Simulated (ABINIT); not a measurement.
## HgS: band-structure run

System: HgS (Fm-3m, 2 atoms in the cell).
Method: Kohn-Sham DFT of a periodic cell, PBE, spin-orbit coupling, JTH PAW PBE v2.0 (ABINIT 10.8.3).

The structure derives from a Materials Project entry. The run did not end well.

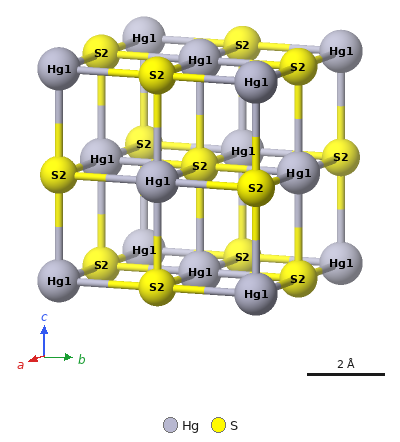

Figure 1. The structure (ball-and-stick view of the cell 4 times as large as that of the calculation, set on its symmetry axes, seen slightly off an axis; atoms are numbered from 1 in the order of the input). Near neighbours in the crystal (not all of them lie inside the picture): Hg has 6 S at 2.79 Å; S has 6 Hg at 2.79 Å.

**The input**
```
# Datasets: ground state, then fixed potential
ndtset 2

# Pseudopotentials
pp_dirpath "./"
pseudos "Hg.GGA_PBE-JTH.xml, S.GGA_PBE-JTH.xml"

# Structure
acell 3*1.0
rprim
     0.0000000000     5.2737815282     5.2737815282
     5.2737815282     0.0000000000     5.2737815282
     5.2737815282     5.2737815282     0.0000000000
ntypat 2
znucl 80 16
natom 2
typat 1 2
xcart
     0.0000000000     0.0000000000     0.0000000000
     2.7907650000     2.7907650000     2.7907650000 Angstrom

# Plane-wave basis
ecut 20.0
pawecutdg 40.0

# Exchange and correlation
ixc 11

# Bands and occupations
occopt 3
tsmear 0.05 eV

# Spin
nspinor 2
nspden 1
pawspnorb 1

# SCF cycle
nstep 100

# Output
iomode 3
prtwf 0
prteig 0
prtebands 0
enunit 1
prtden1 1

# Dataset 1
kptopt1 4
ngkpt1 8 8 8
nshiftk1 1
shiftk1 0.0 0.0 0.0
nband1 26
tolvrs1 1.0e-9

# Dataset 2: bands along G-X-W-K-G-L-U-W-L-K
iscf2 -2
getden2 1
nband2 34
nbdbuf2 2
tolwfr2 1.0e-12
kptopt2 -9
ndivsm2 8
prteig2 1
kptbounds2
     0.0000000000     0.0000000000     0.0000000000
     0.5000000000     0.0000000000     0.5000000000
     0.5000000000     0.2500000000     0.7500000000
     0.3750000000     0.3750000000     0.7500000000
     0.0000000000     0.0000000000     0.0000000000
     0.5000000000     0.5000000000     0.5000000000
     0.6250000000     0.2500000000     0.6250000000
     0.5000000000     0.2500000000     0.7500000000
     0.5000000000     0.5000000000     0.5000000000
     0.3750000000     0.3750000000     0.7500000000
```

Machine: 1 thread of Arm Neoverse N1, 24 GiB of memory available, shared host.

Launched with:
```bash
abinit run.abi > log 2>&1
```

**Output**
```
.Version 10.8.3 of ABINIT
 DATASET    1 : space group F4 3 2 (#209); Bravais cF (face-center cubic)
================================================================================
 Values of the parameters that define the memory need for DATASET  1.
     intxc =       0    ionmov =       0      iscf =      17    lmnmax =      18
     lnmax =       6     mgfft =      30  mpssoang =       3    mqgrid =    3001
     natom =       2  nloc_mem =       2    nspden =       1   nspinor =       2
    nsppol =       1      nsym =      24    n1xccc =       1    ntypat =       2
    occopt =       3   xclevel =       2
       mpw =        1283          nfft =       27000          nkpt =          32
 PAW method is used; the additional fine FFT grid is defined by:
   mgfftf=        45    nfftf =     91125
================================================================================
================================================================================

 DATASET    2 : space group F4 3 2 (#209); Bravais cF (face-center cubic)
================================================================================
 Values of the parameters that define the memory need for DATASET  2.
     intxc =       0    ionmov =       0      iscf =      -2    lmnmax =      18
     lnmax =       6     mgfft =      30  mpssoang =       3    mqgrid =    3001
     natom =       2  nloc_mem =       2    nspden =       1   nspinor =       2
    nsppol =       1      nsym =      24    n1xccc =       1    ntypat =       2
    occopt =       3   xclevel =       2
       mpw =        1283          nfft =       27000          nkpt =         139
 PAW method is used; the additional fine FFT grid is defined by:
   mgfftf=        45    nfftf =     91125
================================================================================
================================================================================

--------------------------------------------------------------------------------
------------- Echo of variables that govern the present computation ------------
--------------------------------------------------------------------------------
 -outvars: echo values of preprocessed input variables --------
            acell      1.0000000000E+00  1.0000000000E+00  1.0000000000E+00 Bohr
              amu      2.00590000E+02  3.20660000E+01
             ecut      2.00000000E+01 Hartree
           enunit           1
           getden1          0
           getden2          1
             iscf1         17
             iscf2         -2
                       outvar_i_n : Printing only first  50 k-points.
              ixc          11
           jdtset        1    2
                       outvar_i_n : Printing only first  50 k-points.
           kptopt1          4
           kptopt2         -9
         kptrlatt        8    0    0      0    8    0      0    0    8
          kptrlen1     5.96660269E+01
          kptrlen2     3.00000000E+01
            natom           2
            nband1         26
            nband2         34
           nbdbuf1          0
           nbdbuf2          2
           ndtset           2
           ndivsm1          0
           ndivsm2          8
            ngfft          30      30      30
          ngfftdg          45      45      45
             nkpt1         32
             nkpt2        139
          nspinor           2
            nstep         100
             nsym          24
           ntypat           2
           occopt           3
        pawcpxocc           2
        pawecutdg      4.00000000E+01 Hartree
        pawspnorb           1
         pawxcdev           0
        prtebands           0
           prteig1          0
           prteig2          1
            prtwf           0
            rprim      0.0000000000E+00  5.2737815282E+00  5.2737815282E+00
                       5.2737815282E+00  0.0000000000E+00  5.2737815282E+00
                       5.2737815282E+00  5.2737815282E+00  0.0000000000E+00
           shiftk1     0.00000000E+00  0.00000000E+00  0.00000000E+00
           shiftk2     5.00000000E-01  5.00000000E-01  5.00000000E-01
          spgroup         209
           tolvrs1     1.00000000E-09
           tolvrs2     0.00000000E+00
           tolwfr1     0.00000000E+00
           tolwfr2     1.00000000E-12
           tsmear      1.83746611E-03 Hartree
            typat      1  2
           useylm           1
                       outvars : Printing only first  50 k-points.
           xangst      0.0000000000E+00  0.0000000000E+00  0.0000000000E+00
                       2.7907649981E+00  2.7907649981E+00  2.7907649981E+00
            xcart      0.0000000000E+00  0.0000000000E+00  0.0000000000E+00
                       5.2737815282E+00  5.2737815282E+00  5.2737815282E+00
             xred      0.0000000000E+00  0.0000000000E+00  0.0000000000E+00
                       5.0000000000E-01  5.0000000000E-01  5.0000000000E-01
            znucl       80.00000   16.00000

================================================================================

 chkinp: Checking input parameters for consistency, jdtset=   1.

 chkinp: Checking input parameters for consistency, jdtset=   2.

================================================================================
== DATASET  1 ==================================================================

--- !DatasetInfo
iteration_state: {dtset: 1, }
dimensions: {natom: 2, nkpt: 32, mband: 26, nsppol: 1, nspinor: 2, nspden: 1, mpw: 1283, }
cutoff_energies: {ecut:  20.0, pawecutdg:  40.0, }
electrons: {nelect:   1.80000000E+01, charge:   0.00000000E+00, occopt:   3.00000000E+00, tsmear:   1.83746611E-03, }
meta: {optdriver: 0, ionmov: 0, optcell: 0, iscf: 17, paral_kgb: 0, }
...

 Exchange-correlation functional for the present dataset will be:
  GGA: Perdew-Burke-Ernzerhof functional - ixc=11
  J.P.Perdew, K.Burke, M.Ernzerhof, PRL 77, 3865 (1996)

 Real(R)+Recip(G) space primitive vectors, cartesian coordinates (Bohr,Bohr^-1):
 R(1)=  0.0000000  5.2737815  5.2737815  G(1)= -0.0948086  0.0948086  0.0948086
 R(2)=  5.2737815  0.0000000  5.2737815  G(2)=  0.0948086 -0.0948086  0.0948086
 R(3)=  5.2737815  5.2737815  0.0000000  G(3)=  0.0948086  0.0948086 -0.0948086
 Unit cell volume ucvol=  2.9335696E+02 bohr^3
 Angles (23,13,12)=  6.00000000E+01  6.00000000E+01  6.00000000E+01 degrees

 Coarse grid specifications (used for wave-functions):

 getcut: wavevector=  0.0000  0.0000  0.0000  ngfft=  30  30  30
         ecut(hartree)=     20.000   => boxcut(ratio)=   2.00026

 Fine grid specifications (used for densities):

 getcut: wavevector=  0.0000  0.0000  0.0000  ngfft=  45  45  45
         ecut(hartree)=     40.000   => boxcut(ratio)=   2.07215

--- Pseudopotential description ------------------------------------------------
- pspini: atom type   1  psp file is ./Hg.GGA_PBE-JTH.xml
 Pseudopotential format is: paw10
 basis_size (lnmax)=  6 (lmn_size= 18), orbitals=   0   0   1   1   2   2
 Spheres core radius: rc_sph= 2.40020299
 Shapefunction is SIN type: shapef(r)=[sin(pi*r/rshp)/(pi*r/rshp)]**2
 Radius for shape functions =  2.25617906
 Compensation charge density is not taken into account in XC energy/potential

- pspini: atom type   2  psp file is ./S.GGA_PBE-JTH.xml
 Pseudopotential format is: paw10
 basis_size (lnmax)=  4 (lmn_size=  8), orbitals=   0   0   1   1
 Spheres core radius: rc_sph= 1.90380259
 Shapefunction is SIN type: shapef(r)=[sin(pi*r/rshp)/(pi*r/rshp)]**2
 Radius for shape functions =  1.40128485
 Compensation charge density is not taken into account in XC energy/potential

   8.28133943E+02                                ecore*ucvol(ha*bohr**3)
--------------------------------------------------------------------------------

================================================================================

--- !BeginCycle
iteration_state: {dtset: 1, }
solver: {iscf: 17, nstep: 100, nline: 4, wfoptalg: 10, }
tolerances: {tolvrs: 1.00E-09, }
...

     iter   Etot(hartree)      deltaE(h)  residm     nres2
 ETOT  1  -52.404571326804    -5.240E+01 1.749E-01 1.154E+01
 ETOT  2  -52.605046273620    -2.005E-01 5.468E-02 1.335E+01
 ETOT  3  -52.559953359667     4.509E-02 1.543E-02 5.581E+00
 ETOT  4  -52.552839787068     7.114E-03 5.684E-03 1.900E+00
 ETOT  5  -52.549544328356     3.295E-03 3.261E-03 6.219E-01
 ETOT  6  -52.551169567742    -1.625E-03 3.468E-03 5.883E-02
 ETOT  7  -52.551664636115    -4.951E-04 8.145E-04 1.016E-01
 ETOT  8  -52.551384069424     2.806E-04 9.865E-04 8.715E-03
 ETOT  9  -52.551427396628    -4.333E-05 1.839E-04 1.349E-03
 ETOT 10  -52.551427337828     5.880E-08 1.819E-04 3.661E-04
 ETOT 11  -52.551428364137    -1.026E-06 4.382E-05 1.485E-05
 ETOT 12  -52.551428395175    -3.104E-08 3.597E-05 2.895E-05
 ETOT 13  -52.551428360232     3.494E-08 4.909E-05 1.268E-05
 ETOT 14  -52.551428344415     1.582E-08 4.251E-05 2.822E-06
 ETOT 15  -52.551428350146    -5.731E-09 5.298E-05 5.031E-08
 ETOT 16  -52.551428350722    -5.761E-10 4.669E-05 8.832E-08
 ETOT 17  -52.551428350739    -1.737E-11 6.178E-05 6.956E-09
 ETOT 18  -52.551428350850    -1.110E-10 5.552E-05 4.760E-09
 ETOT 19  -52.551428350835     1.538E-11 7.602E-05 3.526E-09
 ETOT 20  -52.551428350807     2.744E-11 6.679E-05 6.531E-11

 At SCF step   20       nres2   =  6.53E-11 < tolvrs=  1.00E-09 =>converged.

 Cartesian components of stress tensor (hartree/bohr^3)
  sigma(1 1)=  3.67176089E-05  sigma(3 2)=  0.00000000E+00
  sigma(2 2)=  3.67176089E-05  sigma(3 1)=  0.00000000E+00
  sigma(3 3)=  3.67176089E-05  sigma(2 1)=  0.00000000E+00

--- !ResultsGS
iteration_state: {dtset: 1, }
comment   : Summary of ground state results
lattice_vectors:
- [  0.0000000,   5.2737815,   5.2737815, ]
- [  5.2737815,   0.0000000,   5.2737815, ]
- [  5.2737815,   5.2737815,   0.0000000, ]
lattice_lengths: [   7.45825,    7.45825,    7.45825, ]
lattice_angles: [ 60.000,  60.000,  60.000, ] # degrees, (23, 13, 12)
lattice_volume:   2.9335696E+02
convergence: {deltae:  2.744E-11, res2:  6.531E-11, residm:  6.679E-05, diffor: null, }
etotal    :  -5.25514284E+01
entropy   :   0.00000000E+00
fermie    :   1.64180882E-01
cartesian_stress_tensor: # hartree/bohr^3
- [  3.67176089E-05,   0.00000000E+00,   0.00000000E+00, ]
- [  0.00000000E+00,   3.67176089E-05,   0.00000000E+00, ]
- [  0.00000000E+00,   0.00000000E+00,   3.67176089E-05, ]
pressure_GPa:  -1.0803E+00
xred      :
- [  0.0000E+00,   0.0000E+00,   0.0000E+00, Hg]
- [  5.0000E-01,   5.0000E-01,   5.0000E-01,  S]
cartesian_forces: # hartree/bohr
- [ -0.00000000E+00,  -0.00000000E+00,  -0.00000000E+00, ]
- [ -0.00000000E+00,  -0.00000000E+00,  -0.00000000E+00, ]
force_length_stats: {min:   0.00000000E+00, max:   0.00000000E+00, mean:   0.00000000E+00, }
...

 Integrated electronic density in atomic spheres:
 ------------------------------------------------
 Atom  Sphere_radius  Integrated_density
    1        2.40020          9.86853799
    2        1.90380          3.48187010

================================================================================

 ----iterations are completed or convergence reached----

 Mean square residual over all n,k,spin=   90.350E-09; max=  66.792E-06
 reduced coordinates (array xred) for    2 atoms
       0.000000000000      0.000000000000      0.000000000000
       0.500000000000      0.500000000000      0.500000000000
 rms dE/dt=  0.0000E+00; max dE/dt=  0.0000E+00; dE/dt below (all hartree)
    1       0.000000000000      0.000000000000      0.000000000000
    2       0.000000000000      0.000000000000      0.000000000000

 cartesian coordinates (angstrom) at end:
    1      0.00000000000000     0.00000000000000     0.00000000000000
    2      2.79076499811135     2.79076499811135     2.79076499811135

 cartesian forces (hartree/bohr) at end:
    1     -0.00000000000000    -0.00000000000000    -0.00000000000000
    2     -0.00000000000000    -0.00000000000000    -0.00000000000000
 frms,max,avg= 0.0000000E+00 0.0000000E+00   0.000E+00  0.000E+00  0.000E+00 h/b

 cartesian forces (eV/Angstrom) at end:
    1     -0.00000000000000    -0.00000000000000    -0.00000000000000
    2     -0.00000000000000    -0.00000000000000    -0.00000000000000
 frms,max,avg= 0.0000000E+00 0.0000000E+00   0.000E+00  0.000E+00  0.000E+00 e/A
 length scales=  1.000000000000  1.000000000000  1.000000000000 bohr
              =  0.529177210544  0.529177210544  0.529177210544 angstroms
 Fermi (or HOMO) energy (eV) =   4.46759   Average Vxc (eV)= -10.10376
 Eigenvalues (   eV  ) for nkpt=  32  k points:
 kpt#   1, nband= 26, wtk=  0.00195, kpt=  0.0000  0.0000  0.0000 (reduced coord)
  -8.71105   -8.71105   -2.79270   -2.79270   -2.79270   -2.79270   -1.02191   -1.02191
  -1.01517   -1.01517   -1.01517   -1.01517    3.05834    3.05834    3.28176    3.28176
   3.28176    3.28176    3.55419    3.55419   13.63543   13.63543   13.92661   13.92661
  13.92944   14.10577
 prteigrs : prtvol=0 or 1, do not print more k-points.

--- !EnergyTerms
iteration_state     : {dtset: 1, }
comment             : Components of total free energy in Hartree
kinetic             :  1.50785191354817E+01
hartree             :  8.86451177073828E+00
xc                  : -6.89607170319104E+00
Ewald energy        : -4.65603620242186E+01
psp_core            :  2.82295649861088E+00
local_psp           : -2.78138355989824E+01
PAW spherical_terms :  1.95318846598352E+00
internal            : -5.25510934555776E+01
'-kT*entropy'       : -3.26089037968732E-04
total_energy        : -5.25514195446156E+01
total_energy_eV     : -1.42999697500313E+03
...

--- !EnergyTermsDC
iteration_state     : {dtset: 1, }
comment             : '"Double-counting" decomposition of free energy'
band_energy         : -7.75559509347222E-01
Ewald energy        : -4.65603620242186E+01
psp_core            :  2.82295649861088E+00
xc_dc               : -8.08043969897224E+00
PAW spherical_terms :  4.23024721577399E-02
internal            : -5.25511022617694E+01
'-kT*entropy'       : -3.26089037968732E-04
total_energy_dc     : -5.25514283508074E+01
total_energy_dc_eV  : -1.42999721463182E+03
...

--- !EnergyTermsWithPAWCore
iteration_state     : {dtset: 1, }
comment             : 'Components of total free energy, including PAW core contributions'
Total energy        : -2.00219221519890E+04
Total energy DC     : -2.00219221607952E+04
Total energy (eV)   : -5.44824257064737E+05
Total energy DC (eV): -5.44824257304366E+05
...

 Cartesian components of stress tensor (hartree/bohr^3)
  sigma(1 1)=  3.67176089E-05  sigma(3 2)=  0.00000000E+00
  sigma(2 2)=  3.67176089E-05  sigma(3 1)=  0.00000000E+00
  sigma(3 3)=  3.67176089E-05  sigma(2 1)=  0.00000000E+00

-Cartesian components of stress tensor (GPa)         [Pressure= -1.0803E+00 GPa]
- sigma(1 1)=  1.08026935E+00  sigma(3 2)=  0.00000000E+00
- sigma(2 2)=  1.08026935E+00  sigma(3 1)=  0.00000000E+00
- sigma(3 3)=  1.08026935E+00  sigma(2 1)=  0.00000000E+00

================================================================================
== DATASET  2 ==================================================================

--- !DatasetInfo
iteration_state: {dtset: 2, }
dimensions: {natom: 2, nkpt: 139, mband: 34, nsppol: 1, nspinor: 2, nspden: 1, mpw: 1283, }
cutoff_energies: {ecut:  20.0, pawecutdg:  40.0, }
electrons: {nelect:   1.80000000E+01, charge:   0.00000000E+00, occopt:   3.00000000E+00, tsmear:   1.83746611E-03, }
meta: {optdriver: 0, ionmov: 0, optcell: 0, iscf: -2, paral_kgb: 0, }
...

 mkfilename : getden/=0, take file _DEN from output of DATASET   1.

 Exchange-correlation functional for the present dataset will be:
  GGA: Perdew-Burke-Ernzerhof functional - ixc=11
  J.P.Perdew, K.Burke, M.Ernzerhof, PRL 77, 3865 (1996)

 Real(R)+Recip(G) space primitive vectors, cartesian coordinates (Bohr,Bohr^-1):
 R(1)=  0.0000000  5.2737815  5.2737815  G(1)= -0.0948086  0.0948086  0.0948086
 R(2)=  5.2737815  0.0000000  5.2737815  G(2)=  0.0948086 -0.0948086  0.0948086
 R(3)=  5.2737815  5.2737815  0.0000000  G(3)=  0.0948086  0.0948086 -0.0948086
 Unit cell volume ucvol=  2.9335696E+02 bohr^3
 Angles (23,13,12)=  6.00000000E+01  6.00000000E+01  6.00000000E+01 degrees

 Coarse grid specifications (used for wave-functions):

 getcut: wavevector=  0.0000  0.0000  0.0000  ngfft=  30  30  30
         ecut(hartree)=     20.000   => boxcut(ratio)=   2.00026

 Fine grid specifications (used for densities):

 getcut: wavevector=  0.0000  0.0000  0.0000  ngfft=  45  45  45
         ecut(hartree)=     40.000   => boxcut(ratio)=   2.07215
--------------------------------------------------------------------------------

================================================================================
```

**What the run reported**

- outcome: stopped at the time limit
- space group (tolerance 0.01 Å): Fm-3m (225)
- electrons treated: 18
- free energy: −1429.9972 eV
- Fermi energy: 4.468 eV
- gap on the k-point mesh: none (metallic)
- pressure: −1.08 GPa
- largest force (length of the vector): under 0.001 eV/Å
- wall time: 12 min
- peak memory: 0.28 GiB

**Diagnosis**

The run was cut off by its time limit, so the output is incomplete.
